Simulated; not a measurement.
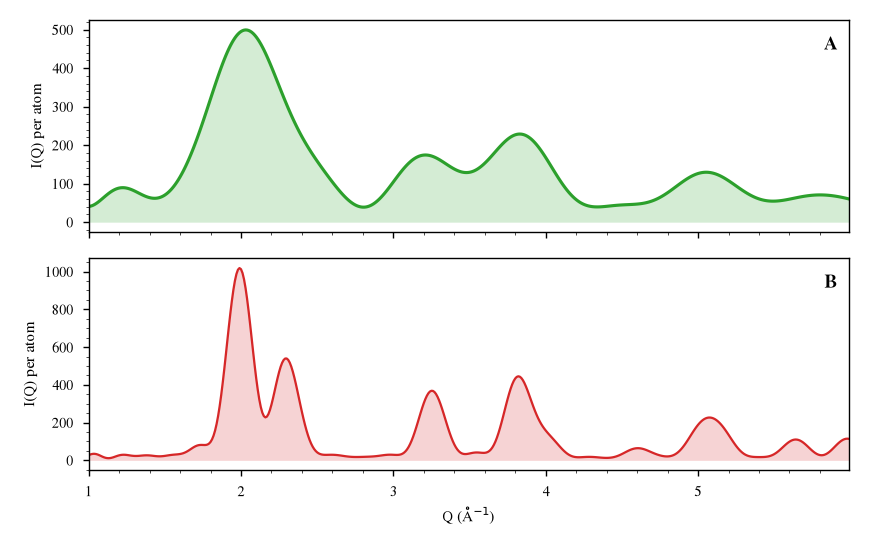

X-ray scattering of spheres cut from the crystal structure of Ca (Fm-3m, a = 5.456 Å, b = 5.456 Å, c = 5.456 Å, α = 90.00°, β = 90.00°, γ = 90.00°), calculated atom by atom with the Debye equation (B = 0.5 Å², no relaxation of the surface). It is based on coordinates from a relaxation with DFT PBEsol, scalar-relativistic, plane waves, PAW.

### The spheres are 14 and 36 Å across. Which curve is which?

curve A: 14 Å (43 atoms); curve B: 36 Å (603 atoms). Peak widths go roughly as 2π/D, so the largest sphere has the sharpest peaks.

### Index the main peaks of the largest sphere.

Q ≈ 1.99 Å⁻¹: 111; Q ≈ 2.30 Å⁻¹: 200; Q ≈ 3.25 Å⁻¹: 220; Q ≈ 3.82 Å⁻¹: 311; Q ≈ 4.61 Å⁻¹: 400; Q ≈ 5.08 Å⁻¹: 331 + 420.

The PBEsol cell relaxation behind this took 8.6 s (wall time) on one thread (processor not recorded). The program was a development build.
